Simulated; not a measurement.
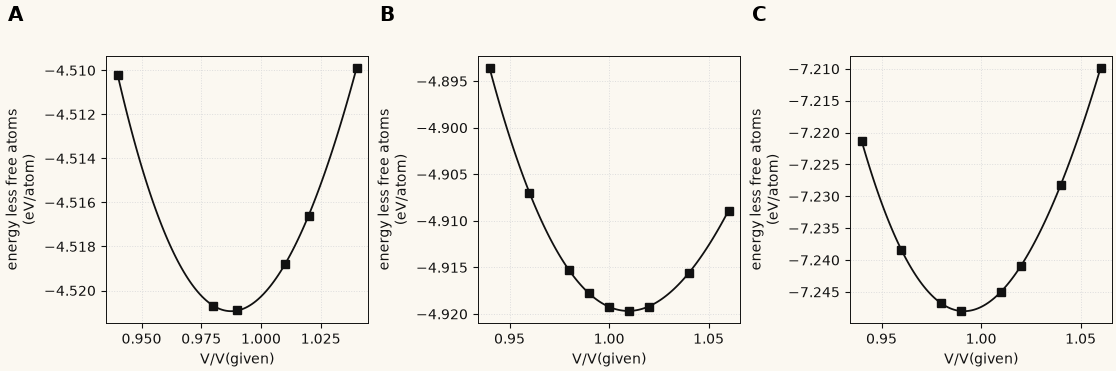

Each panel shows the energy less free atoms against V/V(given) for one of these solids: Ge, Fd-3m (No. 227), 22.6 Å³/atom; MgS, Fm-3m (No. 225), 17.6 Å³/atom; WSe₂, P6_3/mmc (No. 194), 20.3 Å³/atom.

Method: periodic Kohn-Sham DFT of a crystal at fixed atoms, scaled to the stated factor times the given cell; pressure positive in compression, energy less spherical unpolarised free atoms. Level: PBEsol.

Which panel belongs to which solid?

A is MgS (energy less free atoms from −4.5209 eV/atom to −4.5099 eV/atom, V0 17.39 Å³/atom, B0 78.6 GPa); B is Ge (energy less free atoms from −4.9197 eV/atom to −4.8936 eV/atom, V0 22.85 Å³/atom, B0 66.8 GPa); C is WSe₂ (energy less free atoms from −7.2480 eV/atom to −7.2099 eV/atom, V0 20.09 Å³/atom, B0 144 GPa).

For Ge, limits of the calculation: small gap, it may come from the mesh.

For WSe₂, limits of the calculation: no spin-orbit coupling on heavy atoms; the atomic fractions, and in a volume scan the shape, are frozen while scaling, which makes layered, chain and framework solids too stiff.

Time and hardware: 23 timed runs behind this (inputs of 2 to 6 atoms) took 3.7 to 85 s of wall time each (median 14 s), on 1 to 2 threads of Intel Xeon 6975P-C (Granite Rapids) or Intel Xeon Platinum 8488C (Sapphire Rapids). The hosts were shared, and the program was a development build.
